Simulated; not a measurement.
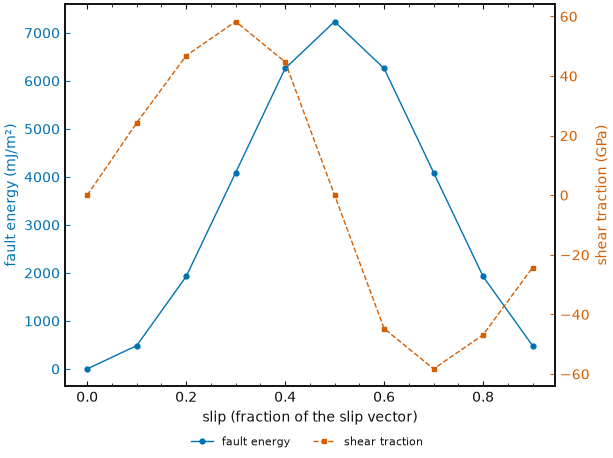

Plotted: fault energy and shear traction against slip for BaTiO₃, space group Pm-3m (No. 221).

Cell as given: a = 4.004 Å, b = 4.004 Å, c = 12.011 Å, α = 90.00°, β = 90.00°, γ = 90.00°; 15 atoms.

How it was computed, with an electronic-structure code: rigid slide of a crystal across a plane by tilting cell vector c, one fault a cell, unrelaxed, by plane-wave density functional theory with PAW datasets, free energies less that of the undisturbed cell; scalar-relativistic. Level: r2SCAN+U, no spin polarisation.

| setting | value |
| --- | --- |
| wave cutoff | 500 eV |
| k mesh | 6×6×2 |
| occupations | Gaussian |
| smearing width | 0.05 eV |
| k shift | (0, 0, 0) (mesh steps) |
| start | relaxed |
| height of the cut | 0 (fraction of cell vector c) |
| slip vector | (1, 0) (multiples of cell vectors a and b) |

The points at slip 0.6, 0.7, 0.8 and 0.9 follow from computed ones by symmetry.

Give the values behind the plot as a table.

```
slip (fraction of the slip vector)  fault energy (mJ/m²)  shear traction (GPa)
                               0.0                   0.0                     0
                               0.1                 485.0                    24
                               0.2                1925.3                    47
                               0.3                4089.8                    58
                               0.4                6258.1                    45
                               0.5                7235.8                     0
                               0.6                6258.1                   -45
                               0.7                4089.8                   -58
                               0.8                1925.3                   -47
                               0.9                 485.0                   -24
```

Cost: 6 of the runs behind this (r2SCAN+U single point; inputs of 15 atoms) needed 25 to 61 s of wall time each (median 56 s), on 2 threads of Arm Neoverse V2. Launch command: `dft run input.yaml --threads 2 --pin off --max-ram 5120MiB --backend cpu --events-out ev --progress --plain --runs-dir out`. The hosts were shared, and the program was a development build.
